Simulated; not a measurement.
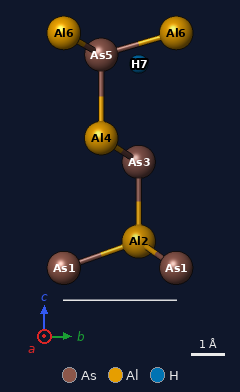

A slab of composition Al₃As₃H (cut from the F-43m phase), before the constrained relaxation. The picture is a ball-and-stick view of the 2 × 1 repeat of the cell, outlined in the plane, without the vacuum, seen along the a axis.

Case: H put at a hollow As-As-As site. The slab is the (1 1 1) face of AlAs with H on it. 3 atoms are held fixed.

Computed with an electronic-structure code, DFT PBEsol, scalar-relativistic, plane waves, PAW.

Input file:
```yaml
crystal:
  lattice:
    - [4.012545656, 0.0, 0.0]
    - [-2.006272828, 3.474966472, 0.0]
    - [0.0, 0.0, 26.3715170702]
  atoms:
    - { symbol: As, position: [0.0, 0.0, 0.3223174448] }
    - { symbol: Al, position: [0.3333333333, 0.6666666667, 0.3533758573] }
    - { symbol: As, position: [0.3333333333, 0.6666666667, 0.4465510944] }
    - { symbol: Al, position: [0.6666666667, 0.3333333333, 0.4744244183] }
    - { symbol: As, position: [0.6666666667, 0.3333333333, 0.5721729261] }
    - { symbol: Al, position: [0.0, 0.0, 0.5976709993] }
    - { symbol: H, position: [0.3333333333, 0.6666666667, 0.5612680879], spin: 1.0 }
basis:
  ecutwfc: 420
kpoints:
  mp_grid: { grid: [9, 9, 1] }
hamiltonian:
  xc: pbesol
scf:
  occupations: { method: gaussian, width: 0.05 }
output:
  forces: true
  eigenvalues: true
  populations: true
magnetization:
  spin_polarized: true
relax:
  adjacent_minimum: "off"
  f_tol: 0.03
  max_steps: 70
  constraints: [{ sites: [0, 1, 2] }]
efield:
  axis: 3
  dipole_correction: true
  ramp_width: 0.04
```

Launched with:
```bash
dft run input.yaml --threads 2 --pin off --max-ram 5120MiB --backend cpu --events-out ev --progress --plain --runs-dir out
```

What does the optimiser find from here?

Al6 moves most: 1.47 Å along the normal (−c). Largest moves by element: Al 1.47 Å, H 0.13 Å, As 0.05 Å. The cell doesn't change. Among the contacts that change: As5–Al6 2.412 → 2.468 Å, As3–Al4 2.430 → 2.453 Å, Al4–As5 2.578 → 2.561 Å. Among the angles between lasting bonds that change: Al4–As5–Al6 106.2° → 69.8°, Al6–As5–Al6 112.5° → 108.8°, As5–Al6–As5 112.5° → 108.8°. Over 10 accepted moves (11 points after the start) the energy falls by 0.533 eV per cell of the calculation. The largest force component left free by the constraints goes from 0.43 to 0.0074 eV/Å. 1 step only repeated the SCF at the same geometry. The run may lie on a higher electronic state than the lowest, so the end point isn't shown to be the ground-state structure.

History of the run:

```csv
step,"E − E(0), meV/atom","largest force component, eV/Å",note
0,0.00,0.4299,
1,-8.09,0.4690,
2,-21.27,0.2996,
3,-30.04,0.2815,
4,-39.21,0.3572,
5,-50.97,0.4260,
6,-63.03,0.4087,
7,-72.64,0.2302,
8,-75.43,0.2258,
9,-76.11,0.0193,
10,-76.11,0.0195,"same geometry, SCF repeated"
11,-76.15,0.0074,
```

The end point in the same view:

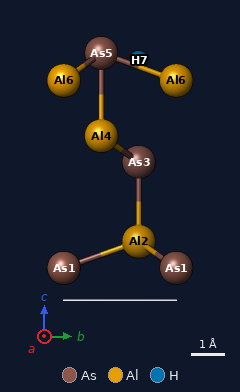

Limits of the set-up: the periodic images lie only 4.0 Å apart, so the values are limited by the cell's size.

Time and hardware: the PBEsol relaxation behind this (7 atoms in its input) took 4.1 min of wall time on 2 threads of Intel Xeon Platinum 8259CL (Skylake/Cascade Lake), with a peak memory of 0.76 GiB. The host was shared, so the time is rough. The program was a development build.
